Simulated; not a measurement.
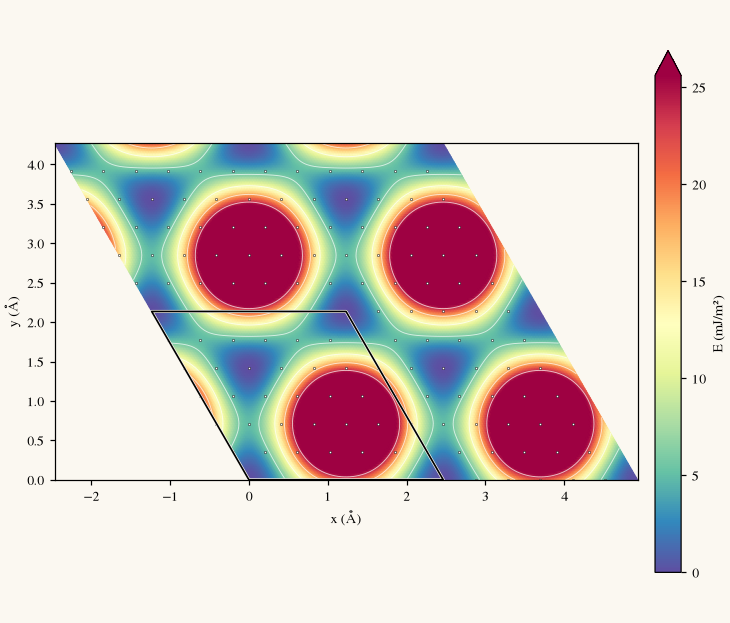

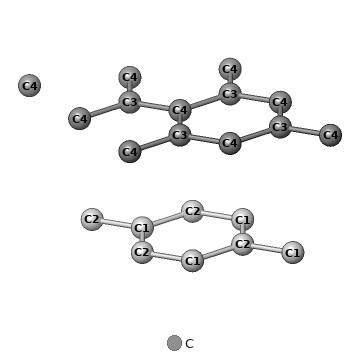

Energy landscape of a bilayer of two C sheets, the upper one turned by 180 degrees about the normal (4 atoms in the cell). The upper layer of a bilayer is slid over the lower one; relaxed at each slide: nothing; the origin of the map has C3 above C1; the distance between the facing planes is held at 3.41 Å. Places are given modulo a cell vector. The map is drawn in real space over the plane of the slide. The scan uses a 6 × 6 grid; 7 points were computed and 29 follow by symmetry. All energies are given in mJ/m² relative to the lowest grid point. At a held distance the lowest stacking need not be the one that binds best once the distance relaxes. The calculation used DFT PBE+D3(BJ), scalar-relativistic, plane waves, PAW. Settings: cutoff 420 eV, k-mesh 15×15×1, gaussian smearing 0.1 eV, no spin polarisation.

The picture shows a smooth colour map with a few white contour lines, dots at the grid points, the outline of one cell of the 2 × 2 shown, one colour for all values above the top of the scale. Between grid points the surface is interpolated. The second picture is the structure at the lowest point; the lower layer is drawn fainter.

Q: Describe this landscape.

A: The lowest grid point is at (0/6, 0/6) of the cell vectors; the map holds 2 wells of about this depth. No other kind of well shows on this grid. The highest grid point, (4/6, 2/6) of the cell vectors, lies 54.3 mJ/m² above the lowest. On the interpolated surface the easiest way out of the lowest well to a well of about the same depth near (2/6, 4/6) of the cell vectors passes a barrier of about 4.9 mJ/m². Facing atoms of the upper layer at the lowest point: C above C, C above a hollow; at the highest: C above C.

Each point was launched as `dft run input.yaml --threads 1 --pin off --max-ram 3072MiB --backend cpu --events-out ev --progress --plain --runs-dir out`. The whole map (7 points run) took 43 s on 1 thread of Intel(R) Xeon(R) Platinum 8488C (Sapphire Rapids), on a shared host.

PAW datasets: the set soft_1.
